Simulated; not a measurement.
Structure data:

```
CELL_PARAMETERS angstrom
4.12368 0.00000 0.00000
0.00000 4.12368 0.00000
0.00000 0.00000 15.48343
ATOMIC_POSITIONS crystal
In 0.50000 0.50000 0.37496
In 0.00000 0.00000 0.12504
Pd 0.50000 0.00000 0.00000
Pd 0.00000 0.50000 0.00000
Pd 0.00000 0.50000 0.25000
Pd 0.50000 0.00000 0.25000
Pd 0.50000 0.50000 0.12601
Pd 0.00000 0.00000 0.37399
In 0.00000 0.00000 0.87496
In 0.50000 0.50000 0.62504
Pd 0.00000 0.50000 0.50000
Pd 0.50000 0.00000 0.50000
Pd 0.50000 0.00000 0.75000
Pd 0.00000 0.50000 0.75000
Pd 0.00000 0.00000 0.62601
Pd 0.50000 0.50000 0.87399
```

Question: Work out the structure from the coordinates.

Answer: The stoichiometry is InPd₃. The atoms follow space group I4/mmm (No. 139); the Bravais lattice is body-centred tetragonal. It has 16 atoms to the cell (4 In, 12 Pd). Each In atom has twelve Pd in a cuboctahedral arrangement at 2.83 to 2.92 Å around it. Each Pd atom is coordinated by eight Pd and four In in a cuboctahedral arrangement (2.82 to 2.92 Å to Pd, 2.83 to 2.92 Å to In). The bonds build a three-dimensional framework.

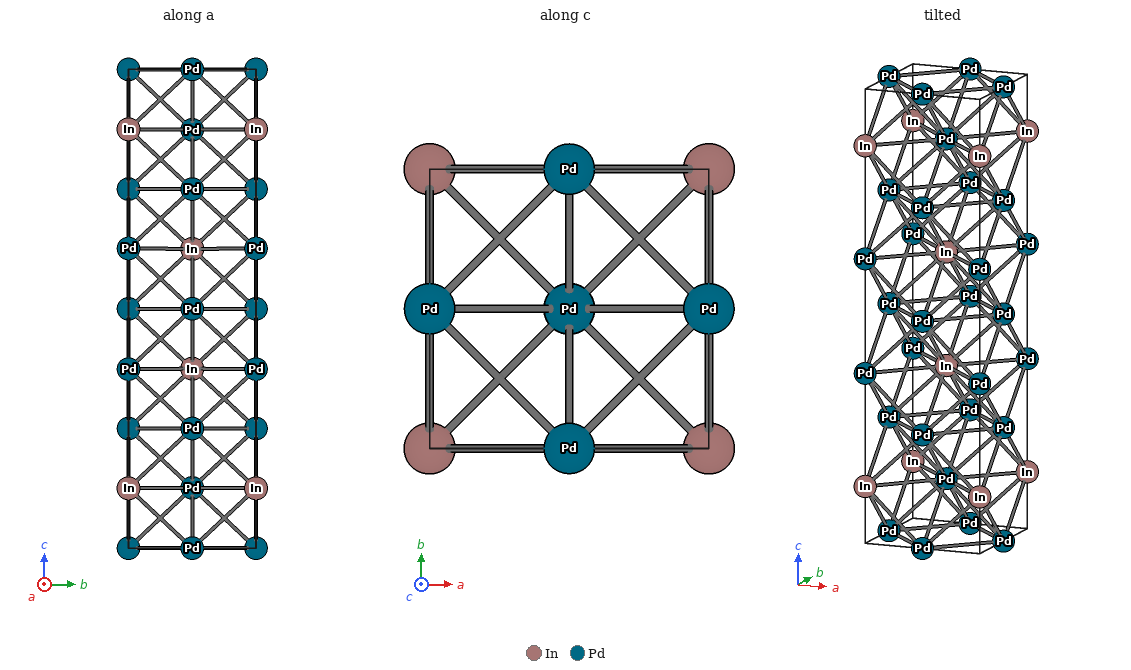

The image is a ball-and-stick drawing of a crystal, viewed along the a axis, along the c axis and slightly off an axis. The frame is the conventional unit cell; atoms at its boundary are shown with their periodic copies. Colours: indium brown, palladium blue.

Source of the structure: a structure listed in the Materials Project. It is drawn as it came out of a relaxation with DFT PBE, scalar-relativistic, plane waves, PAW.

Timing: the PBE cell relaxation behind this (8 atoms in its input) took 2.1 min of wall time on 4 threads of Intel Xeon 6975P-C (Granite Rapids), with a peak memory of 2 GiB. Command: `dft run input.yaml --threads 4 --pin off --max-ram 10240MiB --backend cpu --events-out ev --progress --plain --runs-dir out`. The host was shared, and the program was a development build.
